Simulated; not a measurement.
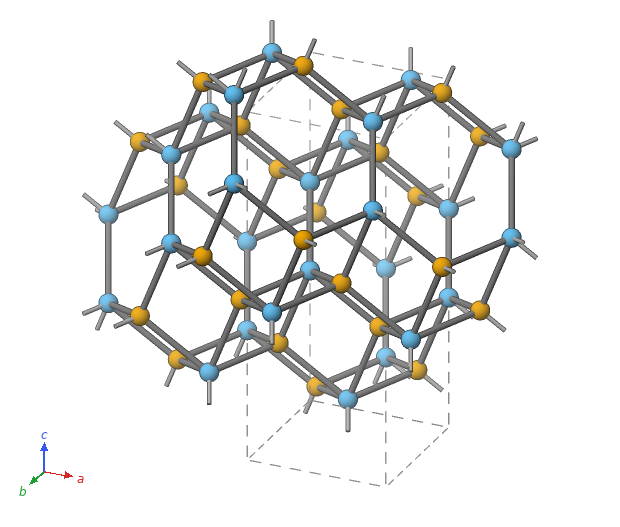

The picture shows a finite piece of the underlying net of a crystal structure, nodes on the atoms' positions. Nodes are coloured by topological kind. Short stubs are edges that leave the cut-out.

**Describe the net.**

A binodal (4,5)-connected, three-periodic net. It is the tcs net, known from the Cr-Si framework of the ThCr2Si2 type with its Si-Si bonds.

**Give point symbol and coordination sequence of each kind of node.**

4-connected node: 4⁴·6², sequence 4, 12, 26, 40, 64; 5-connected node: 4⁴·6⁶, sequence 5, 12, 24, 44, 65.

Where the net comes from. The compound is TbCo₂Ge₂ (space group I4/mmm, No. 139), taken as a calculation's input that goes back to an entry of the Crystallography Open Database (an earlier step may have relaxed or displaced it). Bonds are taken as Co–Ge below 2.6 Å and Ge–Ge below 2.9 Å; Tb is left out of the net, as the electropositive filling of the structure; no other contact counts. The graph is simplified in the usual way: terminal and isolated atoms are pruned, two-connected atoms become edges. Co is a 4-connected node; Ge is a 5-connected node, in the ratio 1:1.

Cost: the run behind this (5 atoms in its input) lasted 0.93 s of wall time on 2 threads (processor not recorded). The program was a development build.
